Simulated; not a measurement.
**CdTe: single-point calculation**

CdTe (F-43m, 8 atoms in the cell), computed with DFT r2SCAN, scalar-relativistic, plane waves, PAW, no spin polarisation.

The structure derives from an entry of the Crystallography Open Database. It belongs to a series of runs on one base structure; here: the relaxed cell repeated 4 times. Figures and captions count atoms from 1; the log counts them from 0 in places.

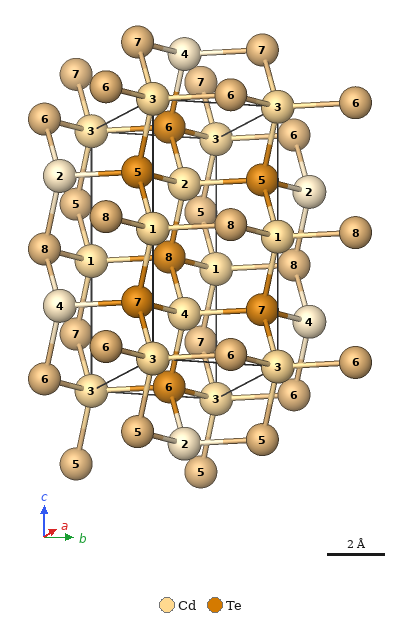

**Figure 1.** The structure (ball-and-stick view of the cell of the calculation, seen at an oblique angle; neighbours outside the cell are drawn fainter; atoms are numbered from 1 in the order of the input). An atom can appear more than once, as a periodic image. Near neighbours in the periodic cell (some may lie outside the picture): Cd has 4 Te at 2.84 Å; Te has 4 Cd at 2.84 Å.

Results in brief:

| quantity | value |
| --- | --- |
| outcome | converged |
| space group (tolerance 0.01 Å) | F-43m (216) |
| electrons treated | 144 |
| free energy | −61056.5565 eV |
| Fermi energy | 7.315 eV |
| gap on the k-point mesh | 1.17 eV |
| pressure | 0.04 GPa |
| largest force (length of the vector) | under 0.001 eV/Å |
| hardware | 2 threads of Arm Neoverse V2, 24 GiB of memory available, shared host |
| wall time | 67 s (CPU time 2.2 min) |
| peak memory | 1.2 GiB |

The input:
```yaml
crystal:
  lattice:
    - [6.5557932264, 0.0, 0.0]
    - [0.0, 3.2778966132, -3.2778966132]
    - [0.0, 6.5557932264, 6.5557932264]
  atoms:
    - { symbol: Cd, position: [0.0, 0.0, 0.5] }
    - { symbol: Cd, position: [0.5, 0.5, 0.75] }
    - { symbol: Cd, position: [0.0, 0.0, 0.0] }
    - { symbol: Cd, position: [0.5, 0.5, 0.25] }
    - { symbol: Te, position: [0.75, 0.0, 0.75] }
    - { symbol: Te, position: [0.25, 0.5, 0.0] }
    - { symbol: Te, position: [0.75, 0.0, 0.25] }
    - { symbol: Te, position: [0.25, 0.5, 0.5] }
basis:
  ecutwfc: 500
kpoints:
  mp_grid: { grid: [4, 6, 3] }
hamiltonian:
  xc: r2scan
scf:
  occupations: { method: gaussian, width: 0.05 }
output:
  forces: true
  stress: true
  eigenvalues: true
  write_density: true
  write_potential: true
  elf: true
  volumetric_format: npy
```

Launch command:
```bash
dft run input.yaml --threads 2 --pin off --max-ram 5120MiB --backend cpu --events-out ev --progress --plain --runs-dir out
```

Log:
```
Engine: dft, aarch64-unknown-linux-gnu
Pseudopotentials: kind: paw
Pseudopotential: Cd, paw, valence charge 20, recommended cutoff 500 eV (meta_gga), Cd.paw
Pseudopotential: Te, paw, valence charge 16, recommended cutoff 500 eV (meta_gga), Te.paw
Functional definition: r2SCAN
  parameter k0 = 0.174
  parameter k1 = 0.065
  parameter a1 = 4.9479
  exchange = r2scan_x(k0 = k0, k1 = k1, a1 = a1)
  correlation = r2scan_c
Crystal: 8 atoms, lattice volume = 281.758 Å³
Basis set: ecut = 500 eV, 7171 PW (Γ), exchange–correlation on 192×144×288 points (64 copies of the dense FFT grid, shifted against one another)
Bands: 87, of which v1, the nominal top of the filled ones, is band 72 counted from 1 (71 counted from 0)
Symmetry: 16 space group operations
Space group: F-43m (ITA 216), of the structure as read, at distance tolerance 6.6e-5 Å
k-points: 24 of 72 (time reversal used)
Non-local potential: Cd, projectors of the file, l = 0: 3, l = 1: 2, l = 2: 2, l = 3: 1
Non-local potential: Te, projectors of the file, l = 0: 2, l = 1: 2, l = 2: 2, l = 3: 2
PAW form: soft (Blöchl's): semilocal exchange-correlation on the pseudo side does not see the compensation charge
PAW frozen core: Cd, regenerated for the run's functional (the file was generated under x = pbe(κ = 0.804, μ = 0.2195149727645171), c = pbe(β = 0.06672455060314922))
PAW frozen core: Te, regenerated for the run's functional (the file was generated under x = pbe(κ = 0.804, μ = 0.2195149727645171), c = pbe(β = 0.06672455060314922))
PAW one-centre angular grid: Cd, 590 points (default); XC on 160 Gauss nodes
PAW one-centre angular grid: Te, 590 points (default); XC on 160 Gauss nodes
Initial density: superposition of atomic densities (neutral atoms: chi_scale 0, normalization atom), corrected by the library's trained network
Initial wavefunctions: pseudopotential atomic-orbital guess
Functional: x = r2scan, c = r2scan; τ floored in thin density (d = 2e-4 eV/Å³)
SCF iter   1: F=—  HF=-61056.529662 eV  |F-HF|=—  |Δ(HF+E_count)|=         —  Δρ=4.44e-3  dr2=3.41e-2  dr2_τ=4.28e-2  ethr=1.77e-3  ⟨swp⟩=6.4  Hψ=7781  notcnv=0  defer=33
preconditioner: auto → Resta (q_TF=auto, 2.440 Å⁻¹)  ε∞=3.5  [insulator: Δε(μ)=1.121 eV  Ē_g=11.755 eV  σ=0.050 eV  W_gap=1.00  n_scr=64 (ndim 8)  ℏωp=18.8 eV  f_vac=0.198  D(μ)=0.00/eV (n_scr^D=0)  ε∞_Penn≈3.5]
SCF iter   2: F=—  HF=-61056.551814 eV  |F-HF|=—  |Δ(HF+E_count)|=   2.22e-2  Δρ=2.40e-3  dr2=7.99e-3  dr2_τ=1.49e-3  ethr=2.37e-5  ⟨swp⟩=2.0  Hψ=3424  notcnv=0  defer=222
SCF iter   3: F=—  HF=-61056.555855 eV  |F-HF|=—  |Δ(HF+E_count)|=   4.04e-3  Δρ=6.11e-4  dr2=1.04e-3  dr2_τ=2.87e-5  ethr=5.55e-6  ⟨swp⟩=2.8  Hψ=3059  notcnv=0  defer=222
SCF iter   4: F=—  HF=-61056.556290 eV  |F-HF|=—  |Δ(HF+E_count)|=   4.35e-4  Δρ=1.30e-4  dr2=9.02e-5  dr2_τ=3.69e-6  ethr=7.26e-7  ⟨swp⟩=2.0  Hψ=2730  notcnv=0  defer=222
SCF iter   5: F=—  HF=-61056.556445 eV  |F-HF|=—  |Δ(HF+E_count)|=   1.55e-4  Δρ=5.42e-5  dr2=1.06e-5  dr2_τ=3.26e-7  ethr=6.26e-8  ⟨swp⟩=2.0  Hψ=3210  notcnv=0  defer=222
SCF iter   6: F=—  HF=-61056.556452 eV  |F-HF|=—  |Δ(HF+E_count)|=   6.22e-6  Δρ=1.11e-5  dr2=5.87e-7  dr2_τ=8.12e-9  ethr=7.33e-9  ⟨swp⟩=2.0  Hψ=2730  notcnv=0  defer=222
SCF iter   7: F=-61056.556452 eV  HF=-61056.556452 eV  |F-HF|=4.01e-9  |Δ(HF+E_count)|=   4.39e-7  Δρ=2.63e-6  dr2=2.09e-8  dr2_τ=5.17e-10  ethr=6.94e-11  ⟨swp⟩=15.8  Hψ=15550  notcnv=0
SCF 1 converged in 7 iterations: F = -61056.556452 eV  dr2 = 2.09e-8
  greatest PAW one-centre occupation: 1.001 electrons in one spin orbital (limit 2), on the Cd atom at site 3 (counted from 0), in its partial waves of l = 1
SCF converged after 7 iterations
Free energy (F): -61056.556452 eV
Harris-Foulkes:  -61056.556452 eV  (|F-HF|=4.01e-9)
Internal energy: -61056.556452 eV  (E = F + TS)
E sigma→0 (E₀):  -61056.556452 eV
Fermi energy:    7.314689 eV
--- Per-component energies (eV) ---
  E_band       = -3365.364454
  E_kinetic    = 2741.058600
  E_local      = -21985.846585  (includes V_loc(G=0)·N_el)
  E_nonlocal   = -1102.697060
  E_hartree    = 11064.173651
  E_xc         = -1132.887939
  E_vxc        = -1429.124960  (∫ρ·V_xc dr)
  E_paw        = -35172.051894  (= ΣΔE_a)
  E_vpaw       = -3813.990100  (= ΣTr[D̂ρ^β])
  E_aug_tail   = -0.000128  (compensation charges beyond the density's cutoff)
  E_vtau       = 96.891548  (kinetic-family band-sum trace: ∫τ·v_τ [+ j·A + Jᵃ·Aᵃ] dr)
  E_ewald      = -15467.185437
  E_core_change = -1.119661  (= ΣΔE_core)
  E_smearing   = -0.000000  (= −TS)
  E_closure    = 0.000000  (closes the sum)
  Σ components = -61056.556452   (vs F -61056.556452, Δ=0.00e0)
--- Forces (eV/Å), atoms counted from 1 ---
  atom   1  Cd    -0.00000047     0.00000000    -0.00000000
  atom   2  Cd    -0.00000047     0.00000000    -0.00000000
  atom   3  Cd    -0.00000047     0.00000000    -0.00000000
  atom   4  Cd    -0.00000047     0.00000000    -0.00000000
  atom   5  Te    -0.00000140     0.00000000     0.00000000
  atom   6  Te    -0.00000140     0.00000000     0.00000000
  atom   7  Te    -0.00000140     0.00000000     0.00000000
  atom   8  Te    -0.00000140     0.00000000     0.00000000
  max |Σ_I F_I| component: 7.47e-6 eV/Å
--- Stress (GPa, compression-positive) ---
        0.023599      -0.000000       0.000000
       -0.000000       0.043427      -0.000000
        0.000000      -0.000000       0.043427
  P = ⅓ Tr σ = 0.0368 GPa (0.368 kbar)
--- Band table (eV; the first three rows and the last of 24) ---
  k-point 0: bands = ["-98.1343", "-98.1343", "-98.1343", "-98.1343", "-58.2867", "-58.2866", "-58.2866", "-58.2866", "-58.2865", "-58.2865", "-58.2864", "-58.2864", "-58.2864", "-58.2864", "-58.2864", "-58.2864", "-29.9625", "-29.9625", "-29.9625", "-29.9624", "-29.9624", "-29.9622", "-29.9622", "-29.9620", "-29.9619", "-29.9619", "-29.9619", "-29.9619", "-29.9527", "-29.9525", "-29.9524", "-29.9524", "-29.9519", "-29.9518", "-29.9518", "-29.9515", "-4.5908", "-4.2196", "-4.2196", "-4.1047", "-1.7516", "-1.7516", "-1.7516", "-1.6758", "-1.6758", "-1.6711", "-1.6711", "-1.5965", "-1.5965", "-1.5903", "-1.5048", "-1.5048", "-1.5038", "-1.5038", "-1.4985", "-1.4983", "-1.4698", "-1.2169", "-1.2169", "-1.0052", "2.5594", "3.1470", "3.1470", "4.6807", "4.6807", "4.9437", "4.9437", "5.9648", "5.9648", "6.7295", "6.7296", "6.7296", "7.8975", "9.6943", "9.7310", "10.2283", "10.2283", "11.8056", "11.8056", "11.8062", "12.2835", "12.2835", "12.7584", "12.7584", "13.0291", "13.0291", "14.5925"]
  k-point 1: bands = ["-98.1343", "-98.1343", "-98.1343", "-98.1343", "-58.2866", "-58.2866", "-58.2866", "-58.2866", "-58.2865", "-58.2865", "-58.2865", "-58.2864", "-58.2864", "-58.2864", "-58.2864", "-58.2864", "-29.9625", "-29.9625", "-29.9624", "-29.9624", "-29.9623", "-29.9622", "-29.9621", "-29.9620", "-29.9620", "-29.9620", "-29.9619", "-29.9618", "-29.9526", "-29.9525", "-29.9525", "-29.9524", "-29.9519", "-29.9519", "-29.9517", "-29.9515", "-4.5254", "-4.3709", "-4.1337", "-4.1073", "-1.7414", "-1.7342", "-1.7138", "-1.6987", "-1.6972", "-1.6514", "-1.6366", "-1.6251", "-1.6072", "-1.5589", "-1.5358", "-1.5224", "-1.5065", "-1.5015", "-1.4968", "-1.4932", "-1.4774", "-1.4724", "-0.9987", "-0.9755", "2.6160", "2.7390", "4.1266", "4.2198", "4.5154", "5.0861", "5.4688", "5.5430", "5.5512", "6.3873", "6.4003", "6.6545", "8.8555", "9.7408", "9.8383", "10.1372", "10.6971", "11.5939", "11.8235", "11.9527", "12.1439", "12.2685", "12.3656", "12.6226", "14.0208", "14.1254", "14.7321"]
  k-point 2: bands = ["-98.1343", "-98.1343", "-98.1343", "-98.1343", "-58.2866", "-58.2866", "-58.2866", "-58.2866", "-58.2865", "-58.2865", "-58.2865", "-58.2864", "-58.2864", "-58.2864", "-58.2864", "-58.2864", "-29.9626", "-29.9626", "-29.9625", "-29.9624", "-29.9624", "-29.9620", "-29.9620", "-29.9620", "-29.9620", "-29.9619", "-29.9618", "-29.9618", "-29.9526", "-29.9525", "-29.9524", "-29.9524", "-29.9519", "-29.9518", "-29.9518", "-29.9515", "-4.5254", "-4.1906", "-4.1906", "-4.1073", "-1.7414", "-1.7342", "-1.6972", "-1.6595", "-1.6595", "-1.6517", "-1.6517", "-1.6251", "-1.6072", "-1.5589", "-1.5345", "-1.5345", "-1.5015", "-1.4968", "-1.4863", "-1.4863", "-1.4774", "-1.1747", "-1.1747", "-0.9755", "2.6160", "3.0747", "3.0747", "4.5154", "4.7504", "4.7504", "5.0861", "5.4796", "5.4796", "5.5430", "6.3873", "6.6545", "8.8555", "9.8383", "10.6027", "10.6027", "10.6971", "11.2541", "11.2541", "11.5939", "11.9527", "12.2685", "12.4522", "12.4522", "14.5965", "14.5965", "14.9478"]
  k-point 23: bands = ["-98.1343", "-98.1343", "-98.1343", "-98.1343", "-58.2866", "-58.2866", "-58.2866", "-58.2866", "-58.2865", "-58.2865", "-58.2865", "-58.2865", "-58.2865", "-58.2865", "-58.2864", "-58.2864", "-29.9624", "-29.9624", "-29.9624", "-29.9624", "-29.9623", "-29.9623", "-29.9622", "-29.9622", "-29.9617", "-29.9617", "-29.9615", "-29.9615", "-29.9524", "-29.9524", "-29.9523", "-29.9523", "-29.9519", "-29.9519", "-29.9518", "-29.9518", "-4.1893", "-4.1893", "-4.1337", "-4.1337", "-1.6778", "-1.6778", "-1.6726", "-1.6726", "-1.6503", "-1.6503", "-1.6385", "-1.6385", "-1.5197", "-1.5197", "-1.5017", "-1.5017", "-1.4950", "-1.4950", "-1.4914", "-1.4914", "-1.1026", "-1.1026", "-0.9981", "-0.9981", "2.5446", "2.5446", "2.7019", "2.7019", "4.4415", "4.4415", "5.2063", "5.2063", "5.2527", "5.2527", "5.7796", "5.7796", "9.7410", "9.7410", "10.7539", "10.7539", "11.7080", "11.7080", "11.8682", "11.8682", "12.8430", "12.8430", "12.8826", "12.8826", "14.2283", "14.2283", "14.4780"]
```

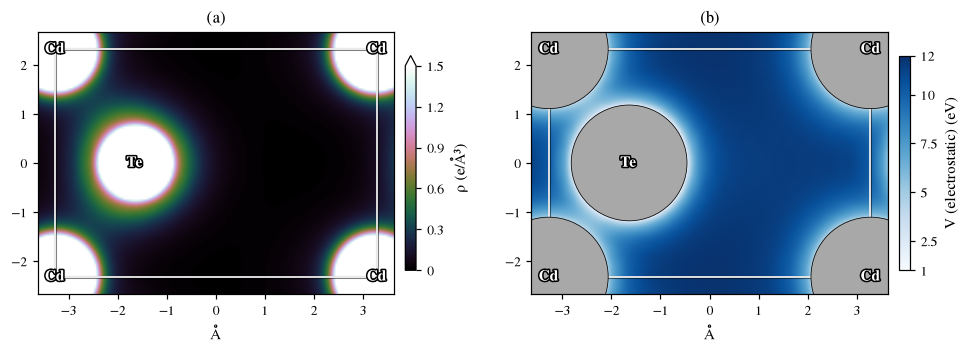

**Figure 2.** (a) valence pseudo-density; (b) electrostatic potential (local pseudopotential plus Hartree) felt by an electron on the (001) plane of the calculation cell. Grey discs, where drawn, cover atomic cores. Atoms in the plane: Cd and Te. Cd–Te (2.84 Å): the density is about 0.34 e/Å³ at the midpoint. Away from the nuclei the density in this plane falls to 0.006 e/Å³ at its lowest. Outside the cores the potential energy rises away from the atoms and is highest about 2.8 Å from the nearest atoms; outside the discs it spans about 10 eV, and its zero is arbitrary. Core electrons are frozen (PAW), so the fields are smoothed inside the atomic spheres.

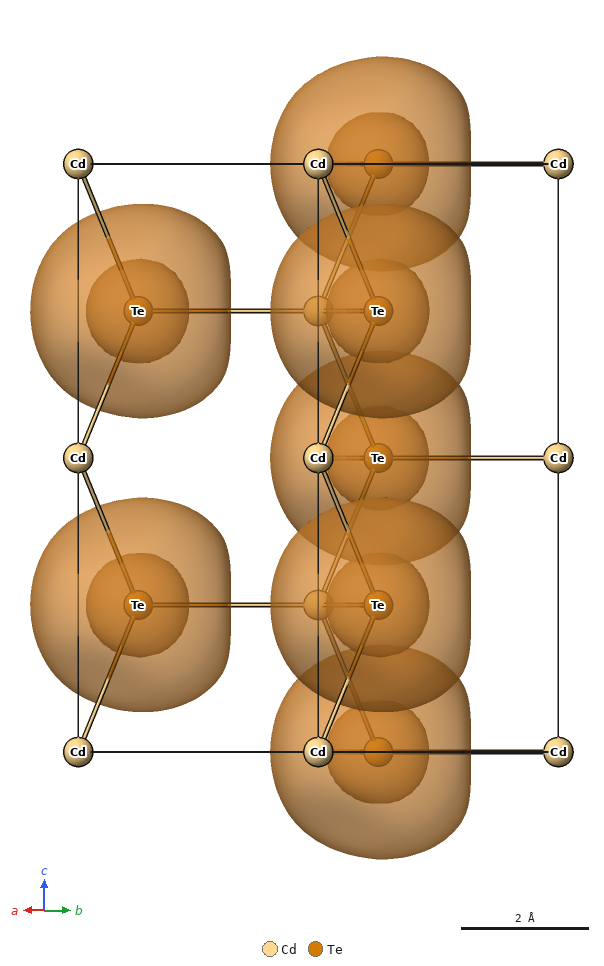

**Figure 3.** Isosurface of the ELF at 0.45 (orange), seen along [110]. Only the valence region is drawn (cores and ρ < 0.01 e/Å³ removed). Sticks mark near contacts. The outline is the calculation cell. Profiles from the grid: Cd–Te (2.84 Å): the ELF is about 0.50 at the midpoint.

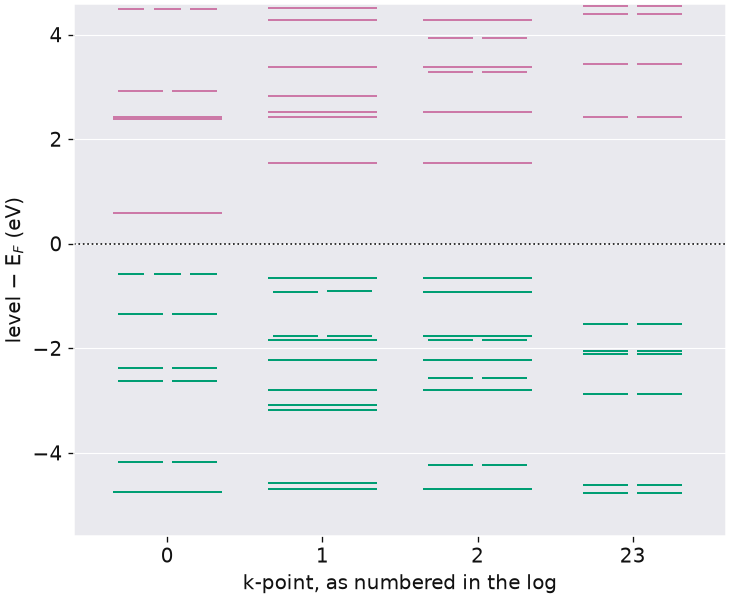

**Figure 4.** Kohn–Sham levels near the Fermi level (dotted) at the few k-points that the log prints; levels within 0.02 eV of each other stand side by side. Among these points the highest filled and lowest empty levels are 1.17 eV apart, which is the gap on the mesh.
